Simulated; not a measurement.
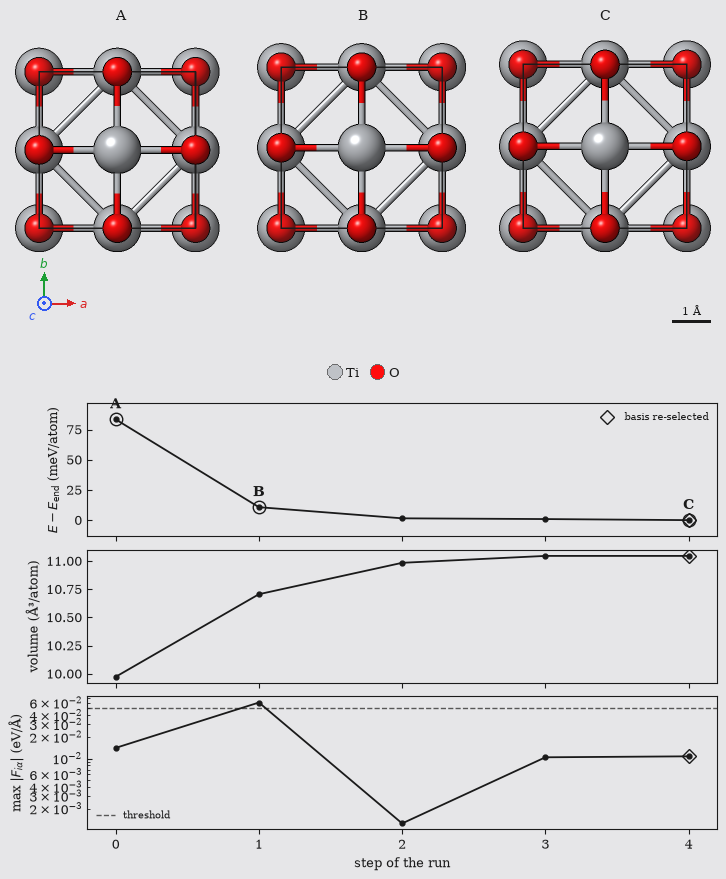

Frames of a relaxation of crystalline Ti3O4 (set up in I4/mmm) (coarse preliminary run), marked on the history of the run. The picture is a ball-and-stick view of the conventional cell (2 times the calculation's cell), seen along the c axis. Lengths and directions refer to the drawn axes.

Level of theory: DFT r2SCAN+U, scalar-relativistic, plane waves, PAW.

Input file:
```yaml
crystal:
  lattice:
    - [-2.06590889, 2.06590889, 4.08913398]
    - [2.06590889, -2.06590889, 4.08913398]
    - [2.06590889, 2.06590889, -4.08913398]
  atoms:
    - { symbol: Ti, position: [0.25, 0.75, 0.5], spin: 0.91 }
    - { symbol: Ti, position: [0.5, 0.5, 0.0], spin: 1.24 }
    - { symbol: Ti, position: [0.75, 0.25, 0.5], spin: 0.91 }
    - { symbol: O, position: [0.0, 0.5, 0.5] }
    - { symbol: O, position: [0.24411514, 0.24411514, 0.0] }
    - { symbol: O, position: [0.5, 0.0, 0.5] }
    - { symbol: O, position: [0.75588486, 0.75588486, 0.0] }
basis:
  ecutwfc: 500
kpoints:
  mp_grid: { grid: [6, 6, 6] }
hamiltonian:
  xc: r2scan
  hubbard: { sites: [{ species: Ti, l: d, u_eff: 4.0 }] }
scf:
  occupations: { method: gaussian, width: 0.1 }
output:
  forces: true
  stress: true
  eigenvalues: true
  populations: true
magnetization:
  spin_polarized: true
relax:
  adjacent_minimum: "off"
  f_tol: 0.05
  max_steps: 80
  cell: { stress_tol: 0.5 }
```

Run as
```bash
dft run input.yaml --threads 2 --pin off --max-ram 5120MiB --backend cpu --events-out ev --progress --plain --runs-dir out
```

What happens along the run?

Answer. The largest moves relative to the cell, 0.013 Å, are those of O5 and O7. O7 goes along −c. Ti stays in place. The drawn cell changes as follows: a = b 4.132 → 4.326 Å (+4.7 %), c 8.178 → 8.263 Å (+1.0 %); the volume changes by +10.8 %. Among the contacts that change: Ti1–Ti3 2.922 → 3.059 Å, Ti1–O5 2.066 → 2.163 Å, Ti1–Ti2 2.907 → 2.991 Å, Ti1–O4 2.045 → 2.066 Å. The space group stays I4/mmm (No. 139). After 3 accepted moves (4 points after the start) the energy has fallen by 83.4 meV per atom. The largest force component goes from 0.014 to 0.011 eV/Å. The pressure goes from 23.46 to −0.01 GPa. The SCF was repeated once at an unchanged geometry on a basis and grid sized afresh for the cell, which shifted the energy by 0.9 meV per atom at most. The run may lie on a higher electronic state than the lowest, so the end point isn't shown to be the ground-state structure. Cost: 52 s on 2 threads of Intel(R) Xeon(R) 6975P-C (Granite Rapids), on a shared host, peak memory 0.94 GiB. Energy changes below include the shifts from bases selected anew. From step 0 to 1: O atoms move most (0.02 Å), volume +7.3 %, energy −72.7 meV per atom. From step 1 to 4: volume +3.2 %, energy −10.7 meV per atom.

```csv
step,"E − E(0), meV/atom","largest force component, eV/Å","pressure, GPa","volume, Å³/atom",note
0,0.00,0.0141,23.46,9.973,
1,-72.68,0.0605,6.13,10.705,
2,-81.91,0.0012,0.96,10.984,
3,-82.52,0.0104,-0.02,11.045,
4,-83.41,0.0107,-0.01,11.045,"same geometry, new basis"
```
